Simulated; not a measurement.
# What a change does: single-point calculation on NiSi

System: NiSi (Pmmn, 4 atoms in the cell).
Method of run 1: DFT PBE, scalar-relativistic, plane waves, PAW, spin-polarised.

The structure derives from an entry of the Crystallography Open Database. Text and figures count atoms from 1; the logs count them from 0 in places.

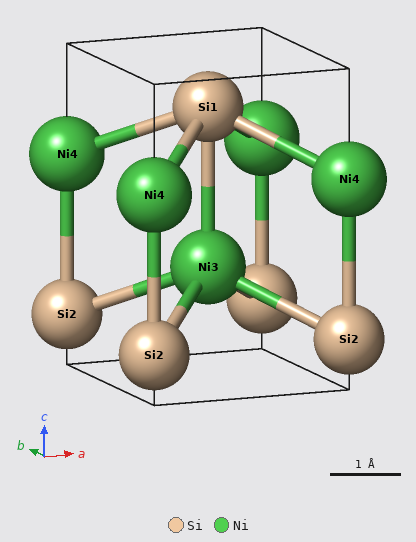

**Figure 1.** The structure as given in the input (ball-and-stick view of the cell of the calculation, seen slightly off an axis; atoms are numbered from 1 in the order of the input). An atom can appear more than once, as a periodic image.

### Input, run 1
```yaml
crystal:
  lattice:
    - [3.02662, 0.0, 0.0]
    - [0.0, 3.2735, 0.0]
    - [0.0, 0.0, 4.69776]
  atoms:
    - { symbol: Si, position: [0.5, 0.5, 0.8423] }
    - { symbol: Si, position: [0.0, 0.0, 0.1577] }
    - { symbol: Ni, position: [0.5, 0.5, 0.34422], spin: 2.0 }
    - { symbol: Ni, position: [0.0, 0.0, 0.65578], spin: 2.0 }
basis:
  ecutwfc: 420
kpoints:
  mp_grid: { grid: [6, 6, 4] }
hamiltonian:
  xc: pbe
scf:
  occupations: { method: gaussian, width: 0.1 }
output:
  forces: true
  stress: true
  eigenvalues: true
  populations: true
magnetization:
  spin_polarized: true
```

Command:
```bash
dft run input.yaml --threads 1 --pin off --max-ram 2560MiB --backend cpu --events-out ev --progress --plain --runs-dir out
```

Hardware: 1 thread of Arm Neoverse V1, 24 GiB of memory available, shared host.

### Output, shortened to warnings, some set-up lines, iterations and results (run 1)
```
WARN: the starting moments were not kept: the SCF closed with an absolute magnetisation of 5.3e-7 μB, where they sum to 4 μB in size (2 sites). That is at most 0.1 of that sum. Measured as dr2_m measures the in/out step, that magnetisation stands 1.5e-13 eV from none, at or under the dr2_threshold of 1.0e-7 eV: it is no larger than a step whose dr2_m would equal this threshold. The system may …
Basis set: ecut = 420 eV, 915 PW (Γ), exchange–correlation on 48×48×64 points (8 copies of the dense FFT grid, shifted against one another)
Symmetry: 8 space group operations
k-points: 48 of 144
Initial density: superposition of atomic densities (chi_scale 0.1, normalization cell)
[...]
SCF iter   1: F=—  HF=-12951.331822 eV  |F-HF|=—  |Δ(HF+E_count)|=         —  Δρ=2.07e-1 (↑2.07e-1 ↓1.53e-1)  dr2=1.38e0  dr2_m=1.36e1  M=0.128 μB ∫|m|=0.480 μB  β_m=0.30  …
SCF iter   2: F=—  HF=-12950.573016 eV  |F-HF|=—  |Δ(HF+E_count)|=   7.59e-1  Δρ=1.46e-1 (↑1.13e-1 ↓1.46e-1)  dr2=7.72e-1  dr2_m=7.03e0  M=0.125 μB ∫|m|=0.377 μB  β_m=0.61  …
SCF iter   3: F=—  HF=-12954.366603 eV  |F-HF|=—  |Δ(HF+E_count)|=    3.79e0  Δρ=9.42e-2 (↑9.42e-2 ↓2.91e-2)  dr2=3.25e0  dr2_m=5.27e-1  M=0.038 μB ∫|m|=0.146 μB  β_m=0.55  …
SCF iter   4: F=—  HF=-12952.964529 eV  |F-HF|=—  |Δ(HF+E_count)|=    1.40e0  Δρ=2.01e-2 (↑1.34e-2 ↓2.01e-2)  dr2=6.00e-1  dr2_m=5.93e-3  M=0.002 μB ∫|m|=0.044 μB  β_m=0.64  …
SCF iter   5: F=—  HF=-12952.863033 eV  |F-HF|=—  |Δ(HF+E_count)|=   1.01e-1  Δρ=5.46e-3 (↑3.21e-3 ↓5.46e-3)  dr2=1.56e-2  dr2_m=9.34e-4  M=-0.003 μB ∫|m|=0.003 μB  β_m=0.82  …
SCF iter   6: F=—  HF=-12952.875289 eV  |F-HF|=—  |Δ(HF+E_count)|=   1.23e-2  Δρ=4.33e-3 (↑4.06e-3 ↓4.33e-3)  dr2=1.78e-2  dr2_m=1.40e-5  M=-0.000 μB ∫|m|=0.002 μB  β_m=0.91  …
SCF iter   7: F=—  HF=-12952.875367 eV  |F-HF|=—  |Δ(HF+E_count)|=   7.84e-5  Δρ=1.61e-4 (↑1.52e-4 ↓1.61e-4)  dr2=9.50e-5  dr2_m=1.55e-6  M=0.000 μB ∫|m|=0.001 μB  β_m=0.96  …
SCF iter   8: F=—  HF=-12952.875367 eV  |F-HF|=—  |Δ(HF+E_count)|=   1.00e-7  Δρ=1.00e-4 (↑8.32e-5 ↓1.00e-4)  dr2=1.23e-5  dr2_m=4.14e-8  M=-0.000 μB ∫|m|=0.000 μB  β_m=0.98  …
SCF iter   9: F=—  HF=-12952.875368 eV  |F-HF|=—  |Δ(HF+E_count)|=   3.84e-7  Δρ=2.84e-5 (↑2.16e-5 ↓2.84e-5)  dr2=9.03e-7  dr2_m=6.22e-9  M=-0.000 μB ∫|m|=0.000 μB  β_m=0.99  …
SCF iter  10: F=—  HF=-12952.875368 eV  |F-HF|=—  |Δ(HF+E_count)|=   1.34e-7  Δρ=9.41e-6 (↑8.92e-6 ↓9.41e-6)  dr2=1.40e-7  dr2_m=3.13e-11  M=-0.000 μB ∫|m|=0.000 μB  β_m=0.99 …
SCF iter  11: F=—  HF=-12952.875368 eV  |F-HF|=—  |Δ(HF+E_count)|=   2.75e-9  Δρ=3.74e-6 (↑3.74e-6 ↓3.45e-6)  dr2=2.10e-8  dr2_m=1.40e-11  M=-0.000 μB ∫|m|=0.000 μB  β_m=1.00 …
SCF iter  12: F=-12952.875368 eV  HF=-12952.875368 eV  |F-HF|=5.46e-9  |Δ(HF+E_count)|=   1.34e-9  Δρ=2.05e-6 (↑2.05e-6 ↓1.99e-6)  dr2=5.49e-9  dr2_m=4.05e-13  M=-0.000 μB …
SCF 1 converged in 12 iterations: F = -12952.875368 eV  dr2 = 5.49e-9
WARN: the starting moments were not kept: the SCF closed with an absolute magnetisation of 5.3e-7 μB, where they sum to 4 μB in size (2 sites). That is at most 0.1 of that sum. Measured as dr2_m measures the in/out step, that magnetisation stands 1.5e-13 eV from none, at or under the dr2_threshold …
SCF converged after 12 iterations
Magnetization: -0.0000 μB (22.0000 up, 22.0000 down)
Absolute magnetization: 0.0000 μB (∫|ρ↑−ρ↓|, with the PAW one-centre terms)
Spin contamination: 0.0000 ħ² per cell (⟨S²⟩ above its minimum at these occupations)
Per-site moments (μB) at R_I (Å): [(-1.0836337582479082e-8, 0.9651923740799999), (-1.0836337293168774e-8, 0.96519237408), (-1.3030199082433253e-7, 0.9651923740799999), (-1.3030199100460674e-7, 0.96519237408)]
Free energy (F): -12952.875368 eV
Harris-Foulkes:  -12952.875368 eV  (|F-HF|=5.46e-9)
Internal energy: -12952.869649 eV  (E = F + TS)
E sigma→0 (E₀):  -12952.872508 eV
Entropy (-TS):   -0.005718 eV (-1.430 meV/atom)
Fermi energy:    15.644730 eV
--- Per-component energies (eV) ---
  E_band       = -612.673922
  E_kinetic    = 656.801413
  E_local      = -8952.962016  (includes V_loc(G=0)·N_el)
  E_nonlocal   = 1321.122043
  E_hartree    = 3870.436202
  E_xc         = -284.835892
  E_vxc        = -318.846405  (∫ρ·V_xc dr)
[...]
```

For run 2 the input was changed thus:
```diff
-    - { symbol: Ni, position: [0.5, 0.5, 0.34422], spin: 2.0 }
-    - { symbol: Ni, position: [0.0, 0.0, 0.65578], spin: 2.0 }
+    - { symbol: Ni, position: [0.5, 0.5, 0.34422] }
+    - { symbol: Ni, position: [0.0, 0.0, 0.65578] }
-  mp_grid: { grid: [6, 6, 4] }
+  mp_grid: { grid: [14, 12, 10] }
-magnetization:
-  spin_polarized: true
+  write_density: true
+  write_potential: true
+  elf: true
+  volumetric_format: npy
```

How does run 2 compare with run 1?

With the same functional and potentials, run 2 lies 0.05 meV per atom higher (other lines of the input change too). The pressure goes from 0.92 to 1.12 GPa. The SCF takes 7 iterations against 12. The irreducible k-points go from 48 to 336. On the same kind of shared host run 2 took about 2.3 times as long. The two runs start from different initial densities, which also moves the count.

### Output, shortened to warnings, some set-up lines, iterations and results (run 2)
```
Basis set: ecut = 420 eV, 915 PW (Γ), exchange–correlation on 48×48×64 points (8 copies of the dense FFT grid, shifted against one another)
Symmetry: 8 space group operations
k-points: 336 of 1680
Initial density: superposition of atomic densities (neutral atoms: chi_scale 0, normalization atom), corrected by the library's trained network
[...]
SCF iter   1: F=—  HF=-12952.876466 eV  |F-HF|=—  |Δ(HF+E_count)|=         —  Δρ=4.84e-3  dr2=4.25e-3  ethr=1.77e-3  ⟨swp⟩=5.3  Hψ=38059  notcnv=0
SCF iter   2: F=—  HF=-12952.875536 eV  |F-HF|=—  |Δ(HF+E_count)|=   9.30e-4  Δρ=2.38e-3  dr2=1.37e-3  ethr=9.66e-6  ⟨swp⟩=2.0  Hψ=15859  notcnv=0
SCF iter   3: F=—  HF=-12952.875227 eV  |F-HF|=—  |Δ(HF+E_count)|=   3.09e-4  Δρ=7.23e-4  dr2=1.98e-4  ethr=3.12e-6  ⟨swp⟩=2.4  Hψ=13446  notcnv=0
SCF iter   4: F=—  HF=-12952.875194 eV  |F-HF|=—  |Δ(HF+E_count)|=   3.38e-5  Δρ=1.78e-4  dr2=1.93e-5  ethr=4.50e-7  ⟨swp⟩=2.6  Hψ=15291  notcnv=0
SCF iter   5: F=—  HF=-12952.875185 eV  |F-HF|=—  |Δ(HF+E_count)|=   8.70e-6  Δρ=6.90e-5  dr2=2.00e-6  ethr=4.40e-8  ⟨swp⟩=2.1  Hψ=13297  notcnv=0
SCF iter   6: F=—  HF=-12952.875185 eV  |F-HF|=—  |Δ(HF+E_count)|=   2.11e-7  Δρ=1.33e-5  dr2=1.29e-7  ethr=4.54e-9  ⟨swp⟩=1.2  Hψ=9160  notcnv=0
SCF iter   7: F=-12952.875185 eV  HF=-12952.875185 eV  |F-HF|=4.41e-9  |Δ(HF+E_count)|=   1.97e-8  Δρ=3.96e-6  dr2=4.49e-9  ethr=2.27e-10  ⟨swp⟩=9.7  Hψ=60129  notcnv=0
SCF 1 converged in 7 iterations: F = -12952.875185 eV  dr2 = 4.49e-9
SCF converged after 7 iterations
Free energy (F): -12952.875185 eV
Harris-Foulkes:  -12952.875185 eV  (|F-HF|=4.41e-9)
Internal energy: -12952.869214 eV  (E = F + TS)
E sigma→0 (E₀):  -12952.872200 eV
Entropy (-TS):   -0.005970 eV (-1.493 meV/atom)
Fermi energy:    15.721465 eV
--- Per-component energies (eV) ---
  E_band       = -612.158956
  E_kinetic    = 656.891592
  E_local      = -8953.816126  (includes V_loc(G=0)·N_el)
  E_nonlocal   = 1321.422925
  E_hartree    = 3871.108366
  E_xc         = -284.837099
  E_vxc        = -318.843006  (∫ρ·V_xc dr)
  E_paw        = -4287.102475  (= ΣΔE_a)
  E_vpaw       = -1060.038592  (= ΣTr[D̂ρ^β])
  E_aug_tail   = 0.001156  (compensation charges beyond the density's cutoff)
  E_ewald      = -5276.537552
  E_smearing   = -0.005970  (= −TS)
  E_closure    = 0.000000  (closes the sum)
  Σ components = -12952.875185   (vs F -12952.875185, Δ=0.00e0)
--- Forces (eV/Å), atoms counted from 1 ---
  atom   1  Si    -0.00000000    -0.00000000     0.10237969
  atom   2  Si     0.00000000     0.00000000    -0.10237969
  atom   3  Ni     0.00000000     0.00000000    -0.12510105
  atom   4  Ni    -0.00000000    -0.00000000     0.12510105
  max |Σ_I F_I| component: 0.00e0 eV/Å
--- Stress (GPa, compression-positive) ---
        1.260653       0.000000       0.000000
        0.000000       0.795032       0.000000
        0.000000       0.000000       1.309185
  P = ⅓ Tr σ = 1.1216 GPa (11.216 kbar)
--- Löwdin populations: 4 sites ---
  site symbol       q [e]
     0     Si      4.2361
     1     Si      4.2361
     2     Ni     17.5098
     3     Ni     17.5098
  spilling = 0.011549 (of n_electrons = 44.000000)
```

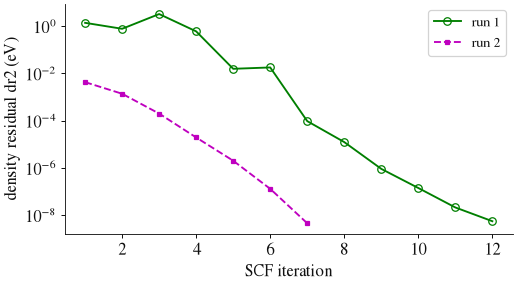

**Figure 2.** Convergence of the two runs: density residual dr2 against the SCF iteration. Run 1 takes 12 iterations in all, and run 2 takes 7.

### The two runs side by side

```tsv
quantity	run 1	run 2
outcome	converged	converged
free energy per atom (eV)	−3238.2188	−3238.2188
energy per atom, smearing taken to zero (eV)	−3238.2181	−3238.2180
gap on the mesh (eV)	0.00	0.00
net moment of the cell (μB)	0.00	–
absolute moment of the cell (μB)	0.00	–
pressure (GPa)	0.92	1.12
largest force (eV/Å)	0.135	0.125
SCF iterations	12	7
irreducible k-points	48	336
plane waves at Γ	915	915
wall time (shared host)	13 s	30 s
```

For run 1: Warnings: some starting moments were not kept. For run 2: The run has no spin polarisation, so a magnetic state may lie lower.
